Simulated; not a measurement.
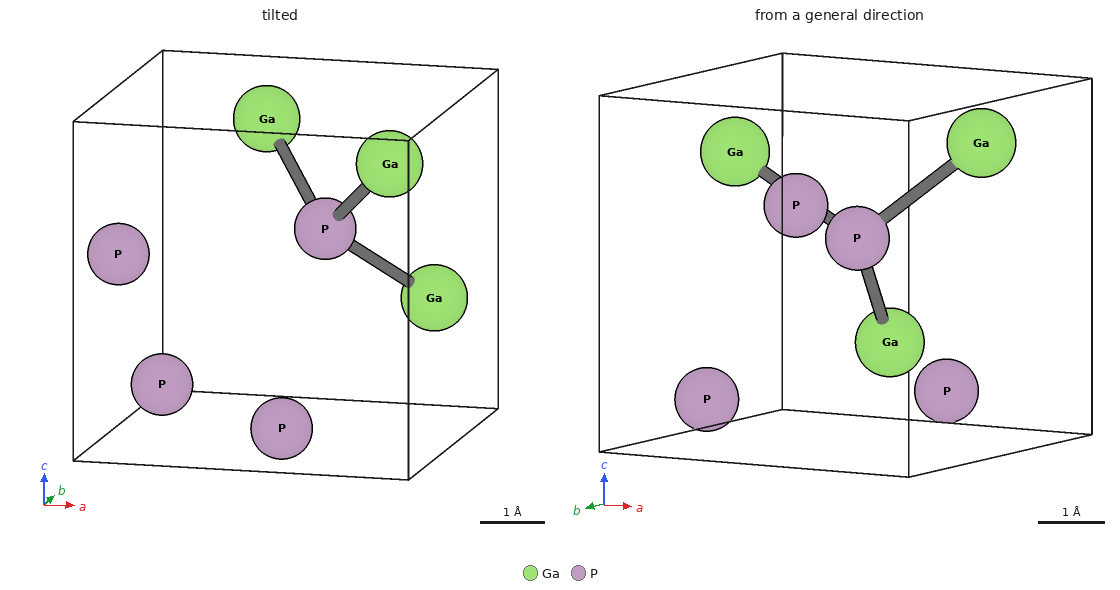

Figure: ball-and-stick view slightly off an axis and from a general direction. The lines enclose the supercell; boundary atoms appear with their images. The host is GaP, in a cell of 8 sites, and the cell carries a charge of -1.

> Which defect is modelled here, and what are its neighbours?

A gallium vacancy. Around the empty site lie four P at about 2.3 Å.

Computed with DFT PBE, scalar-relativistic, plane waves, PAW. Settings: plane-wave cutoff 420 eV, 3×3×3 k-mesh, Gaussian smearing of 0.01 eV, collinear spins.

> Does the defective cell carry a moment?

Yes, a net moment of 0.9 μB per cell in this solution, though bands are partly filled on the k-mesh, so it needn't be a moment of the defect.

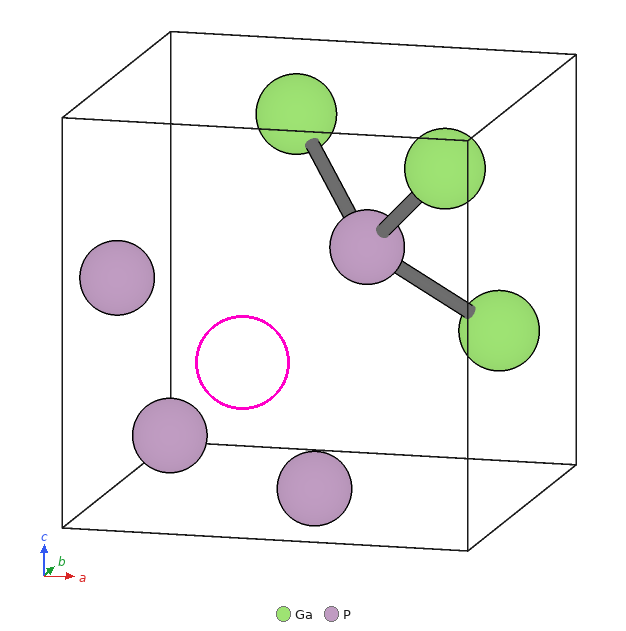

The same cell with a ring at the defect's site.

The atoms were relaxed in the host's cell with DFT PBE, scalar-relativistic, plane waves, PAW.

The PBE relaxation behind this (7 atoms in its input) took 7.1 s (wall time) on 4 threads of Arm Neoverse V1, with a peak memory of 0.46 GiB. The machine was shared with other jobs. The program was a development build.
